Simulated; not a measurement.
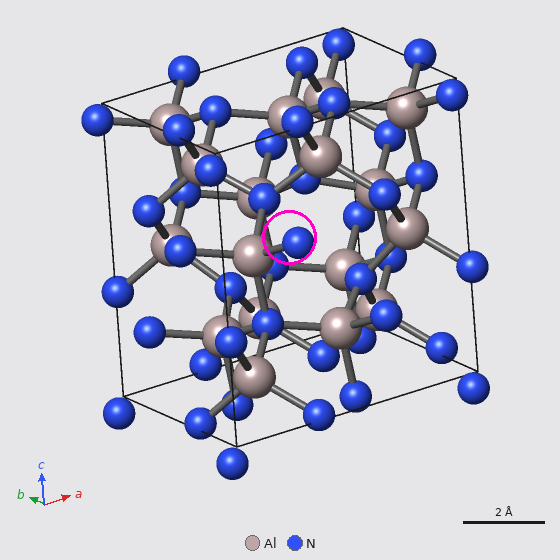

Crystal structure, ball-and-stick style, seen slightly off an axis. The lines enclose the supercell; boundary atoms appear with their images. The host is AlN, in a cell of 36 sites, and the cell carries a charge of -1. A ring marks the defect's site.

**Where does the cell differ from the host, and how?**

An aluminium vacancy. Around the empty site lie four N at about 2.1 Å.

Run with an electronic-structure code, DFT PBEsol, scalar-relativistic, plane waves, PAW and these settings: E_cut = 420 eV, Brillouin-zone sampling on a 2×2×2 mesh, Gaussian smearing of 0.02 eV, collinear spins.

**Does the defect carry a magnetic moment?**

Yes, a net moment of 2.0 μB per cell in this solution.

The atoms were relaxed in the host's cell with DFT PBEsol, scalar-relativistic, plane waves, PAW.

Cost: the PBEsol relaxation behind this (35 atoms in its input) took 18 s on 8 threads of Intel Xeon Platinum 8581C (Emerald Rapids), with a peak memory of 1.7 GiB. The machine was shared with other jobs. The program was a development build.
